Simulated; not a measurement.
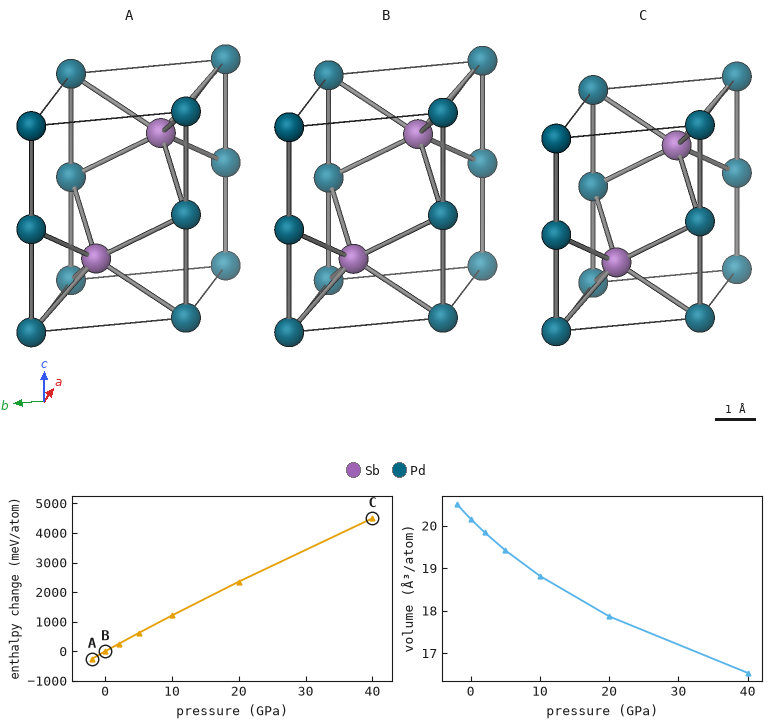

Members of a series of calculations on a crystal of SbPd (set up in P6_3/mmc), marked on the first curve. The picture is a ball-and-stick view of the cell of the calculation, seen from a free direction.

Computed with DFT PBEsol, scalar-relativistic, plane waves, PAW. Settings: plane-wave cutoff 420 eV; k-point mesh 12 × 12 × 8; occupations gaussian; smearing width 0.1 eV; no spin polarisation.

> How does the crystal respond to pressure?

The structure is relaxed at several pressures. A (pressure −2.0 GPa): enthalpy change −254 meV/atom, volume 20.51 Å³ per atom. B (pressure 0.0 GPa): enthalpy change 0.0 meV/atom, volume 20.16 Å³ per atom. C (pressure 40.0 GPa): enthalpy change 4498 meV/atom, volume 16.54 Å³ per atom. The rest compares A with C. Cell: a = b 4.111 → 3.819 Å (−7.1 %), c 5.604 → 5.236 Å (−6.6 %). Volume −19.4 %. Near-neighbour distances before and after: Pd–Sb 2.756 → 2.564 Å, Pd–Pd 2.802 → 2.618 Å.

Timing: 7 of the runs behind this (inputs of 4 atoms) took 55 to 92 s of wall time each (median 66 s), on one thread of Arm Neoverse V1. Among them: PBEsol cell relaxation, 92 s. The hosts were shared with other jobs. The program was a development build.
